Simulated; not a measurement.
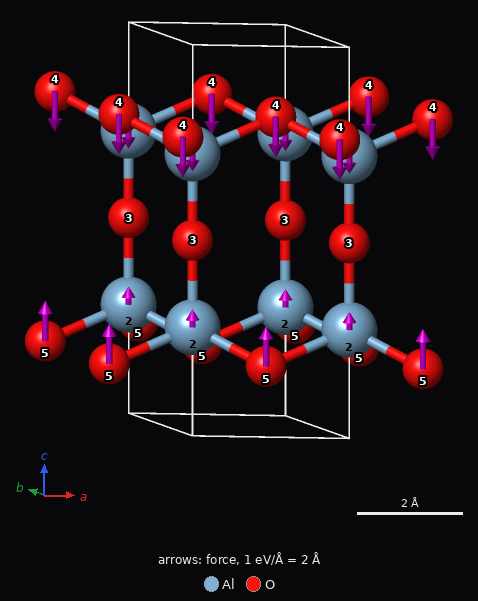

Starting geometry of a crystal of Al$_{2}$O$_{3}$ (set up in P-3m1) with the computed forces as purple arrows. A ball-and-stick model of the cell of the calculation, seen slightly off an axis.

The run lets cell and atoms move.

Computed with an electronic-structure code, Kohn-Sham DFT of a periodic cell, r2SCAN, built-in PAW.

Input
```yaml
crystal:
  lattice:
    - [3.017482544, 0.0, 0.0]
    - [-1.508741272, 2.6132165386, 0.0]
    - [0.0, 0.0, 7.5746360022]
  atoms:
    - { symbol: Al, position: [0.0, 0.0, 0.722049] }
    - { symbol: Al, position: [0.0, 0.0, 0.277951] }
    - { symbol: O, position: [0.0, 0.0, 0.5] }
    - { symbol: O, position: [0.6666666667, 0.3333333333, 0.800546] }
    - { symbol: O, position: [0.3333333333, 0.6666666667, 0.199454] }
hamiltonian:
  xc: r2scan
  pseudopotentials: { kind: paw }
kpoints:
  mp_grid: { grid: [10, 10, 4] }
scf:
  occupations: { method: fermi_dirac, width: 0.05 }
output:
  forces: true
  stress: true
  eigenvalues: true
relax:
  f_tol: 0.01
  max_steps: 40
  cell: { stress_tol: 0.05 }
```

Run as
```bash
dft run input.yaml --threads 2 --pin off --max-ram 5632MiB --backend cpu --events-out ev --progress --plain --runs-dir out
```

> Is this structure relaxed? If not, where do the atoms go?

It isn't relaxed: the largest force vector, on O atoms, is 0.39 eV/Å. The atoms end up moving mostly along the starting forces (cosine between the two patterns 0.99). Over 4 accepted moves (5 points after the start) the energy falls by 7.2 meV per atom. Largest force component: 0.39 eV/Å at the start, 0.0014 eV/Å at the end. The pressure goes from −5.51 to −0.01 GPa. At 1 point the geometry stayed and the basis and grid were re-selected for the new cell (energy shift of 0.1 meV per atom at most each time). The largest moves relative to the cell, 0.039 Å, are those of O atoms. Largest moves by element: O 0.039 Å, Al 0.023 Å. The drawn cell changes as follows: a = b 3.017 → 2.986 Å (−1.0 %), c 7.575 → 7.600 Å (+0.3 %); the volume changes by −1.8 %. Among the contacts that change: Al–O 1.841 → 1.819 Å, Al–O 1.682 → 1.665 Å. The space group stays P-3m1 (No. 164). Cost: 31 s on 2 threads of Intel(R) Xeon(R) Processor @ 2.70GHz, on a shared host, peak memory 0.55 GiB.
